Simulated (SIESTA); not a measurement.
System: CaCl2, space group Pnnm (No. 58), 6 atoms in the cell.

```xyz
6
Lattice="6.2400 0.0000 0.0000 0.0000 6.4300 0.0000 0.0000 0.0000 4.2000" Properties=species:S:1:pos:R:3 pbc="T T T"
Ca    3.1200    3.2150    2.1000
Ca    0.0000    0.0000    0.0000
Cl    1.4040    5.3047    2.1000
Cl    4.8360    1.1252    2.1000
Cl    4.5240    4.3403    0.0000
Cl    1.7160    2.0897    0.0000
```

SIESTA 5.4.2; PBEsol, PseudoDojo 0.4 standard (PBEsol files), no spin polarisation, no spin-orbit coupling, 5×4×6 k mesh.

What will the density of states look like?

There is a gap; over the k points computed it is 5.20 eV (direct to within 0.02 eV). Within the window shown, the tallest peak of the filled states lies 1.3 eV under the valence-band top, at about 14 states per eV and cell.

The basis of atomic orbitals isn't converged, which shifts gaps and empty levels. LDA, GGA and most meta-GGA functionals understate gaps.

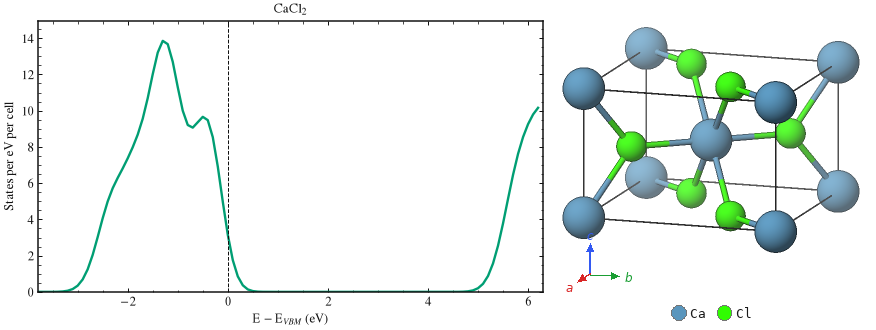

Density of states, beside the structure. Energies are counted from the top of the valence band. The DOS curve is built from the levels of the k mesh with Gaussians 0.55 eV wide, which also blur the band edges; ripples of that width can come from the mesh.

A run of the PBEsol band structure behind this (6 atoms in its input) needed 68 s on one thread of Arm Neoverse V2. Launch command: `siesta CaCl2.fdf > CaCl2.out 2>&1`. The host was shared, so the time is rough.
